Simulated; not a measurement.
# Single-point calculation of Rb

- system: Rb (P6₃/mmc, 2 atoms in the cell)
- method: DFT PBEsol, scalar-relativistic, plane waves, PAW, no spin polarisation

The structure was made by swapping elements on the sites of another compound; it need not be a known phase. It belongs to a series of runs on one base structure; here: Sr -> Rb on all its sites.

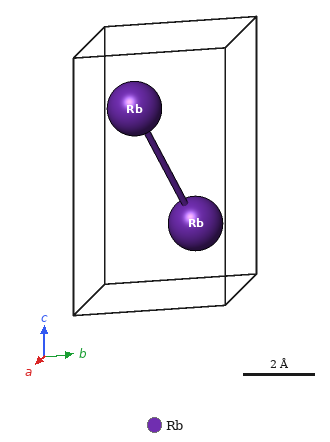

Figure 1. The structure as given in the input (ball-and-stick view of the cell of the calculation, seen slightly off an axis). An atom can appear more than once, as a periodic image. Near neighbours in the periodic cell (some may lie outside the picture): Rb has 12 Rb at 4.57 to 4.58 Å.

Results in brief:

| quantity | value |
| --- | --- |
| outcome | converged |
| space group (tolerance 0.01 Å) | P6₃/mmc (194) |
| electrons treated | 18 |
| free energy | −6433.8771 eV |
| Fermi energy | 3.274 eV |
| gap on the k-point mesh | none (metallic) |
| pressure | 1.15 GPa |
| largest force (length of the vector) | under 0.001 eV/Å |
| hardware | 1 thread of Arm Neoverse V2, 24 GiB of memory available, shared host |
| wall time | 2 s |
| peak memory | 0.33 GiB |

Input file:
```yaml
crystal:
  lattice:
    - [4.5717111908, 0.0, 0.0]
    - [-2.2858555954, 3.9592180299, 0.0]
    - [0.0, 0.0, 7.4970439967]
  atoms:
    - { symbol: Rb, position: [0.3333333333, 0.6666666667, 0.25] }
    - { symbol: Rb, position: [0.6666666667, 0.3333333333, 0.75] }
basis:
  ecutwfc: 420
kpoints:
  mp_grid: { grid: [6, 6, 4] }
hamiltonian:
  xc: pbesol
scf:
  occupations: { method: gaussian, width: 0.1 }
output:
  forces: true
  stress: true
  eigenvalues: true
```

Launch command:
```bash
dft run input.yaml --threads 1 --pin off --max-ram 2560MiB --backend cpu --events-out ev --progress --plain --runs-dir out
```

The program's output:
```
Engine: dft, aarch64-unknown-linux-gnu
Pseudopotentials: kind: paw
Pseudopotential: Rb, paw, valence charge 9, recommended cutoff 420 eV (normal), Rb.paw
Functional definition: PBEsol
  exchange = pbesol_x
  correlation = pbesol_c
Crystal: 2 atoms, lattice volume = 135.700 Å³
Basis set: ecut = 420 eV, 2671 PW (Γ), exchange–correlation on 64×64×108 points (8 copies of the dense FFT grid, shifted against one another)
Bands: 13, of which v1, the nominal top of the filled ones, is band 9 counted from 1 (8 counted from 0)
Symmetry: 24 space group operations
Space group: P63/mmc (ITA 194), of the structure as read, at distance tolerance 5.1e-5 Å
k-points: 21 of 144
Non-local potential: Rb, projectors of the file, l = 0: 3, l = 1: 2, l = 2: 2
PAW form: soft (Blöchl's): semilocal exchange-correlation on the pseudo side does not see the compensation charge
PAW frozen core: Rb, regenerated for the run's functional, and the local potential with it (the file was generated under x = pbe(κ = 0.804, μ = 0.2195149727645171), c = pbe(β = 0.06672455060314922))
PAW one-centre angular grid: Rb, 110 points (default); XC on 64 Gauss nodes
Initial density: superposition of atomic densities (neutral atoms: chi_scale 0, normalization atom), corrected by the library's trained network
Initial wavefunctions: pseudopotential atomic-orbital guess
Functional: x = pbesol(κ = 0.804, μ = 0.12345679012345678), c = pbesol(β = 0.046)
SCF iter   1: F=—  HF=-6433.876412 eV  |F-HF|=—  |Δ(HF+E_count)|=         —  Δρ=8.12e-4  dr2=5.87e-4  ethr=1.77e-3  ⟨swp⟩=7.1  Hψ=1787  notcnv=0
preconditioner: auto → Resta (q_TF=auto, 1.948 Å⁻¹)  ε∞=4.4  [insulator: Δε(μ)=0.130 eV  Ē_g=2.452 eV  σ=0.100 eV  W_gap=0.61  n_scr=22 (ndim 8)  ℏωp=4.5 eV  f_vac=0.000  D(μ)=1.22/eV (n_scr^D=2)  ε∞_Penn≈4.4]
SCF iter   2: F=—  HF=-6433.876915 eV  |F-HF|=—  |Δ(HF+E_count)|=   5.03e-4  Δρ=3.89e-4  dr2=1.78e-4  ethr=3.26e-6  ⟨swp⟩=3.0  Hψ=715  notcnv=0
SCF iter   3: F=—  HF=-6433.877093 eV  |F-HF|=—  |Δ(HF+E_count)|=   1.78e-4  Δρ=7.90e-5  dr2=1.48e-5  ethr=9.89e-7  ⟨swp⟩=2.7  Hψ=461  notcnv=0
SCF iter   4: F=—  HF=-6433.877103 eV  |F-HF|=—  |Δ(HF+E_count)|=   1.03e-5  Δρ=1.96e-5  dr2=1.33e-6  ethr=8.22e-8  ⟨swp⟩=2.7  Hψ=419  notcnv=0
iter 5 did not close the SCF: its close was put off for the readings that it lacked (scf_convergence_deferred on its scf_iter line)
SCF iter   5: F=-6433.877104 eV  HF=-6433.877104 eV  |F-HF|=4.06e-8  |Δ(HF+E_count)|=   3.18e-7  Δρ=5.22e-6  dr2=8.15e-8  ethr=7.41e-9  ⟨swp⟩=1.2  Hψ=280  notcnv=0
SCF iter   6: F=-6433.877104 eV  HF=-6433.877104 eV  |F-HF|=6.47e-10  |Δ(HF+E_count)|=   4.70e-8  Δρ=1.39e-6  dr2=3.05e-9  ethr=4.53e-10  ⟨swp⟩=3.8  Hψ=1254  notcnv=0
SCF 1 converged in 6 iterations: F = -6433.877104 eV  dr2 = 3.05e-9
  greatest PAW one-centre occupation: 0.976 electrons in one spin orbital (limit 2), on the Rb atom at site 1 (counted from 0), in its partial waves of l = 0
```

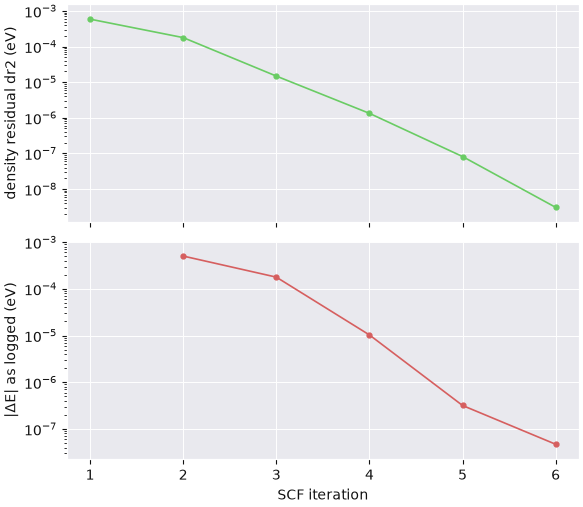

Figure 2. Convergence of the self-consistent field: density residual dr2 and size of the energy change against the SCF iteration. The residual falls at every step.

```
SCF converged after 6 iterations
Free energy (F): -6433.877104 eV
Harris-Foulkes:  -6433.877104 eV  (|F-HF|=6.47e-10)
Internal energy: -6433.871004 eV  (E = F + TS)
E sigma→0 (E₀):  -6433.874054 eV
Entropy (-TS):   -0.006100 eV (-3.050 meV/atom)
Fermi energy:    3.274095 eV
--- Per-component energies (eV) ---
  E_band       = -211.501490
  E_kinetic    = 382.982152
  E_local      = -1294.813562  (includes V_loc(G=0)·N_el)
  E_nonlocal   = 350.927050
  E_hartree    = 347.735518
  E_xc         = -256.364937
  E_vxc        = -269.710761  (∫ρ·V_xc dr)
  E_paw        = -5138.655247  (= ΣΔE_a)
  E_vpaw       = -76.357384  (= ΣTr[D̂ρ^β])
  E_aug_tail   = -0.000002  (compensation charges beyond the density's cutoff)
  E_ewald      = -825.929317
  E_core_change = 0.247341  (= ΣΔE_core)
  E_smearing   = -0.006100  (= −TS)
  E_closure    = 0.000000  (closes the sum)
  Σ components = -6433.877104   (vs F -6433.877104, Δ=0.00e0)
--- Forces (eV/Å), atoms counted from 1 ---
  atom   1  Rb     0.00000000     0.00000000     0.00000000
  atom   2  Rb     0.00000000    -0.00000000     0.00000000
  max |Σ_I F_I| component: 4.63e-18 eV/Å
--- Stress (GPa, compression-positive) ---
        1.252085       0.000000       0.000000
        0.000000       1.252085       0.000000
        0.000000       0.000000       0.945570
  P = ⅓ Tr σ = 1.1499 GPa (11.499 kbar)
--- Band table (eV; the first three rows and the last of 21) ---
  k-point 0: bands = ["-25.4528", "-25.4376", "-9.7020", "-9.4790", "-9.4790", "-9.4479", "-9.4468", "-9.4468", "0.8922", "3.3121", "4.1817", "6.9798", "6.9798"]
  k-point 1: bands = ["-25.4506", "-25.4399", "-9.6664", "-9.4868", "-9.4743", "-9.4743", "-9.4515", "-9.4515", "1.1209", "2.6386", "4.8086", "6.5978", "6.9406"]
  k-point 2: bands = ["-25.4452", "-25.4452", "-9.5783", "-9.5783", "-9.4629", "-9.4629", "-9.4629", "-9.4629", "1.7548", "1.7548", "5.7127", "5.7127", "7.0139"]
  k-point 20: bands = ["-25.4335", "-25.4335", "-9.6490", "-9.6490", "-9.5996", "-9.5996", "-9.4929", "-9.4929", "4.3539", "4.3539", "4.6597", "4.6597", "4.7842"]
```

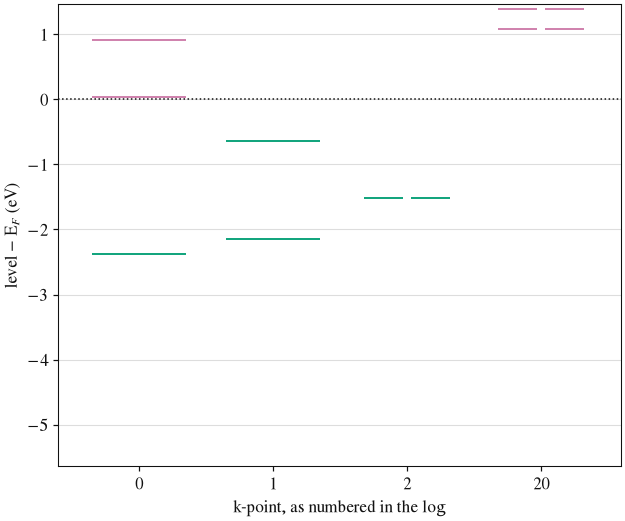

Figure 3. Kohn–Sham levels near the Fermi level (dotted) at the few k-points that the log prints; levels within 0.02 eV of each other stand side by side. The system is metallic on the full mesh.
